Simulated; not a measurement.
Consider MoS2.

Input

```
crystal:
  lattice:
    - [3.1747657158, 0.0, 0.0]
    - [-1.5873828579, 2.7494277609, 0.0]
    - [0.0, 0.0, 5.8065784942]
  atoms:
    - { symbol: Mo, position: [0.0, 0.0, 0.5] }
    - { symbol: S, position: [0.3333333333, 0.6666666667, 0.2290831857] }
    - { symbol: S, position: [0.6666666667, 0.3333333333, 0.7709168143] }
basis:
  ecutwfc: 420
kpoints:
  mp_grid: { grid: [18, 18, 8] }
  band_path:
    path:
      - [[0.0, 0.0, 0.0], [0.5, 0.0, 0.0], [0.33333333, 0.33333333, 0.0], [0.0, 0.0, 0.0], [0.0, 0.0, 0.5], [0.5, 0.0, 0.5], [0.33333333, 0.33333333, 0.5], [0.0, 0.0, 0.5]]
      - [[0.5, 0.0, 0.5], [0.5, 0.0, 0.0]]
      - [[0.33333333, 0.33333333, 0.5], [0.33333333, 0.33333333, 0.0]]
    npoints: 14
hamiltonian:
  xc: pbe
  dispersion: d3bj
scf:
  occupations: { method: gaussian, width: 0.1 }
  n_extra_bands: 7
output:
  forces: true
  stress: true
  eigenvalues: true
  populations: true
  dos: { projected: true, de: 0.02, nscf_kmesh: { grid: [27, 27, 12] } }
  bader: true
  write_density: true
  write_potential: true
  elf: true
  volumetric_format: npy
```

Launched as:

```sh
dft run input.yaml --threads 1 --pin off --max-ram 2560MiB --backend cpu --events-out ev --progress --plain --runs-dir out
```

Below, planes, directions and counts refer to the conventional cell (a = 3.17 Å, b = 3.17 Å, c = 5.81 Å, α = 90.00°, β = 90.00°, γ = 120.00°).

Space group P-3m1; a cell that goes back to a database of computed crystals (as listed there, or changed since), not necessarily the ambient phase; computed without spin polarisation.

Computed with DFT PBE+D3(BJ), scalar-relativistic, plane waves, PAW.

What will maps of the valence pseudo-density and electron localisation function show?

Answer. Mo–S (2.42 Å): ρ is about 0.56 e/Å³ halfway; the ELF peaks at about 0.85 in the valence shell of S, 0.8 Å from its nucleus, and is about 0.40 at the midpoint.
Bader's partition of the density gives Mo +1.28 and S −0.64 e.

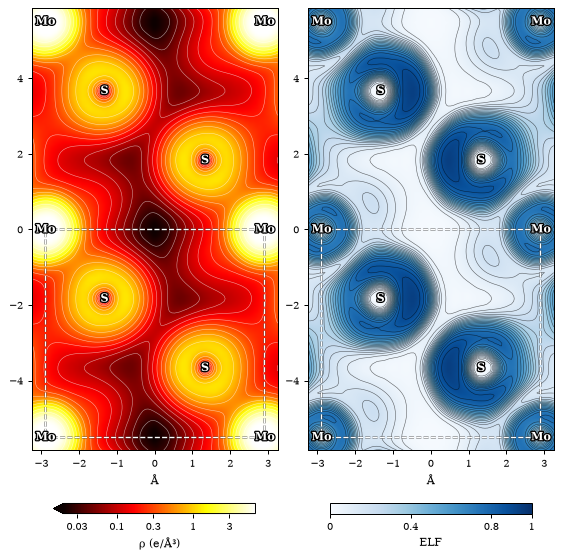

Computed valence pseudo-density and electron localisation function on the (110) plane of the conventional cell, in this order. 

The density is the valence pseudo-density of a PAW calculation; it isn't the true density close to the nuclei.

A run of the PBE+D3(BJ) single point behind this (3 atoms in its input) took 36 s on one thread of Intel Xeon 6975P-C (Granite Rapids), with a peak memory of 0.74 GiB. The host was shared with other jobs. The program was a development build.
